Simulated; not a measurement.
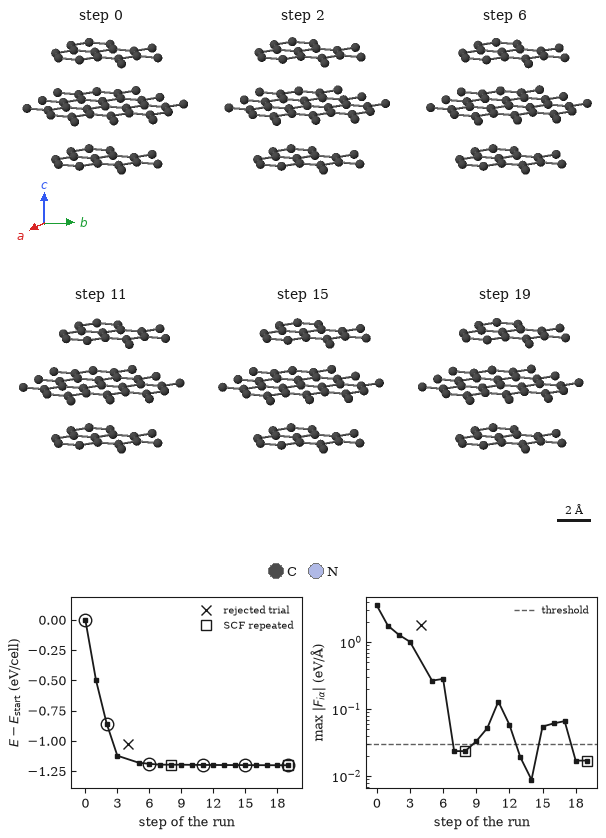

Frames of a constrained relaxation of a slab of composition C$_{10}$N (cut from the Fmmm phase), marked on the history of the run. A ball-and-stick model of the atoms within 5.0 Å of the atom that moves most (axes of the 3 × 3 repeat of the cell, outlined in the plane, without the vacuum), seen slightly off an axis.

Case: N put at a bridge C-C site. The slab is the (0 0 1) face of C with N on it. 4 atoms are held fixed.

Level of theory: DFT PBE+D3(BJ), scalar-relativistic, plane waves, PAW.

Input file:
```yaml
crystal:
  lattice:
    - [2.4655379968, 0.0, 0.0]
    - [-1.2327689984, 2.1341461181, 0.0]
    - [0.0, 0.0, 32.5979680033]
  atoms:
    - { symbol: C, position: [0.0833101796, 0.1666203592, 0.2607524494] }
    - { symbol: C, position: [0.4166898204, 0.8333796408, 0.2607524494] }
    - { symbol: C, position: [0.5833101796, 0.1666203592, 0.3650391026] }
    - { symbol: C, position: [0.9166898204, 0.8333796408, 0.3650391026] }
    - { symbol: C, position: [0.0833101796, 0.1666203592, 0.4693232413] }
    - { symbol: C, position: [0.4166898204, 0.8333796408, 0.4693232413] }
    - { symbol: C, position: [0.5833101796, 0.1666203592, 0.5736098945] }
    - { symbol: C, position: [0.9166898204, 0.8333796408, 0.5736098945] }
    - { symbol: C, position: [0.0833101796, 0.1666203592, 0.6778940332] }
    - { symbol: C, position: [0.4166898204, 0.8333796408, 0.6778940332] }
    - { symbol: "N", position: [0.0833101796, 0.6666203592, 0.7177738195] }
basis:
  ecutwfc: 420
kpoints:
  mp_grid: { grid: [12, 12, 1] }
hamiltonian:
  xc: pbe
  dispersion: d3bj
scf:
  occupations: { method: gaussian, width: 0.1 }
output:
  forces: true
  eigenvalues: true
  write_density: true
  write_potential: true
  elf: true
  volumetric_format: npy
relax:
  adjacent_minimum: "off"
  f_tol: 0.03
  max_steps: 70
  constraints: [{ sites: [0, 1, 2, 3] }]
efield:
  axis: 3
  dipole_correction: true
  ramp_width: 0.04
```

Command:
```bash
dft run input.yaml --threads 1 --pin off --max-ram 2560MiB --backend cpu --events-out ev --progress --plain --runs-dir out
```

**Describe the path.**

After 16 accepted moves (19 points after the start) the energy has fallen by 1.200 eV per cell of the calculation. Largest force component: 3.5 eV/Å at the start, 0.017 eV/Å at the end. The line search rejected the trial step at point 4 of the run, counted from 0. 2 steps only repeated the SCF at the same geometry. The forces were under the threshold at step 7 (counted from 0), but the run went on from there. The largest moves, 0.60 Å, are those of C5 and C6. C5 goes within the plane. By element the largest moves are C 0.60 Å, N 0.54 Å. The lattice vectors keep their values. The run may lie on a higher electronic state than the lowest, so the end point isn't shown to be the ground-state structure. Cost: 12 min on 1 thread of Intel(R) Xeon(R) Platinum 8488C (Sapphire Rapids), with other jobs on the host, peak memory 0.73 GiB. From step 0 to 2: N11 moves most (0.24 Å), energy −0.856 eV per cell of the calculation. From step 2 to 6: N11 moves most (0.27 Å), energy −0.333 eV per cell of the calculation. From step 6 to 11: C atoms move most (0.33 Å), energy −9.0 meV per cell of the calculation. From step 11 to 15: C atoms move most (0.18 Å), energy −1.6 meV per cell of the calculation. From step 15 to 19: C atoms move most (0.18 Å), energy −0.9 meV per cell of the calculation.

Limits of the set-up: the cell has an odd number of electrons but was run without spin polarisation; the periodic images lie only 2.5 Å apart, so the values are limited by the cell's size.
